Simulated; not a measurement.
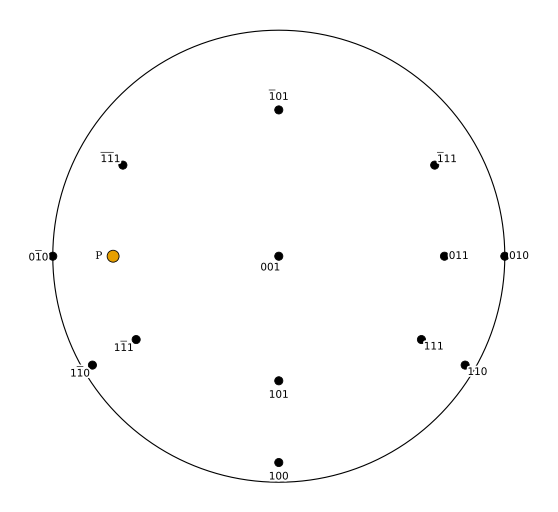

For CrSe2, a calculation's input that goes back to an entry of the Crystallography Open Database (an earlier step may have relaxed or displaced it): stereographic projection of plane normals (upper hemisphere) centred on (0 0 1). All values are computed from the atomic coordinates in the standard setting (tolerance 0.002 Å).

a = 6.170 Å, b = 3.605 Å, c = 11.472 Å, α = 90.00°, β = 95.22°, γ = 90.00°.

Index the pole marked P.

P is (0 −1 1), 72.5° from the centre.

What is the angle between the normals of (−1 0 1) and (0 −1 0), and what are their d_hkl = 1/|g|?

90.0°; d = 5.630 Å and 3.605 Å.

Run time: the calculation behind this (3 atoms in its input) took 9.7 min (wall time) on one thread (processor not recorded). The program was a development build.
